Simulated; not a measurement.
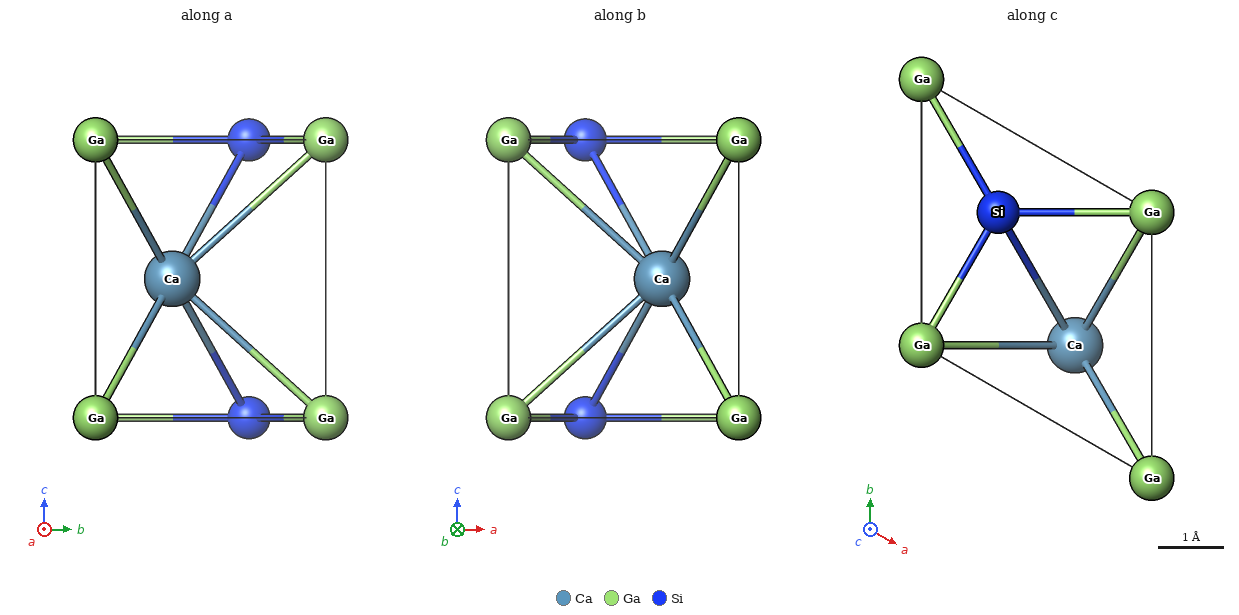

The crystal in a ball-and-stick representation, seen along the a axis, along the b axis and along the c axis. The wireframe shows the conventional unit cell.

Unit-cell dimensions: a = 4.134 Å, b = 4.134 Å, c = 4.321 Å, α = 90.00°, β = 90.00°, γ = 120.00°.

Bonding distances used: Ca–Ga up to 3.70 Å, Ca–Si up to 3.73 Å, Ga–Si up to 3.01 Å (cut-off distances).

The composition is CaGaSi.

**Which of the 230 space groups is it?**

P-6m2 (No. 187), with Ca on 1f, Ga on 1a and Si on 1c.

**Is the bonded network molecular, chain-like, layered or three-dimensional?**

With all bonds counted the structure is a three-dimensional framework. Leaving out the bonds to Ca, what remains is GaSi layers parallel to (001).

The initial geometry was a structure listed in the Materials Project. It was relaxed with the program, DFT PBE, scalar-relativistic, plane waves, PAW under a constraint or pressure on the cell, so some stress remains.

Run time: the run behind this (3 atoms in its input) took 34 s of wall time on one thread (processor not recorded). The program was a development build.
